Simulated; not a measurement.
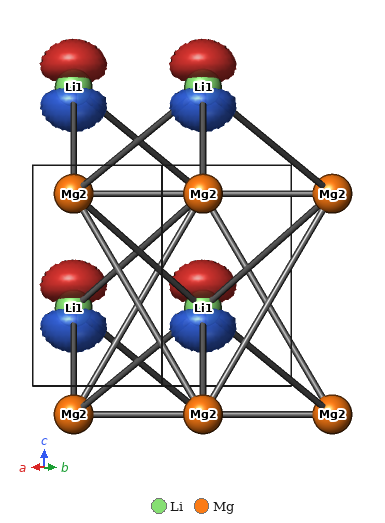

LiMg: one atom of the 2-atom cell (and its periodic copies) was moved a little. Density after less density before, blue at +0.3 and red at −0.3 e/Å³, seen along [110]; cell a = 5.39 Å, b = 5.39 Å, c = 5.39 Å, α = 33.36°, β = 33.36°, γ = 33.36°. The lobes lie largely inside the PAW sphere, where the density is a smoothed one.

Space group R-3m. The cell comes from a database of computed structures, not from a measurement.

All numbers below come from an electronic-structure code, DFT PBEsol, scalar-relativistic, plane waves, PAW.

Which atom moved, and which way?

Answer. Li1 moved towards the blue lobe, downwards in the picture. In the run the shift was 0.05 Å along [1 1 −2] in the axes of the cell drawn.

How much does the computed force on the atom change?

Answer. The force on it changes by 0.02 eV/Å along the move, against it: a stiffness of about 0.45 eV/Å² for this sublattice shift.

Cost: of two timed runs behind this (inputs of 2 atoms), the shorter needed 24 s of wall time and the longer 40 s, on one thread of Intel Xeon Platinum 8259CL (Skylake/Cascade Lake). The hosts were shared, and the program was a development build.
